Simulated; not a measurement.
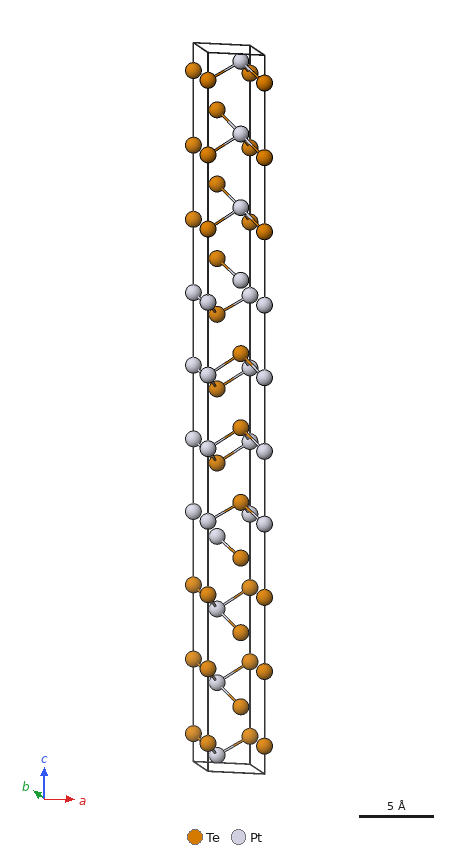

The image is a ball-and-stick drawing of a crystal, viewed slightly off an axis. One conventional unit cell is framed, with atoms on its boundary repeated.

Sticks mark Pt–Te up to 3.39 Å (cut-off distances).

The composition is Te3Pt2.

### What is Te bonded to?

Each Te has three Pt in a trigonal pyramidal arrangement at about 2.6 to 2.7 Å.

### Describe the bonded network.

The contacts within bonding distance build Te2Pt and TePt layers parallel to (001).

The structure comes from a structure based on an entry of the Crystallography Open Database. This is the structure after a relaxation with the program, DFT PBE+D3(BJ), scalar-relativistic, plane waves, PAW.

Run time: the PBE+D3(BJ) cell relaxation behind this (10 atoms in its input) took 19 min on 2 threads of Arm Neoverse V1, with a peak memory of 2.7 GiB. The host was shared, and the program was a development build.
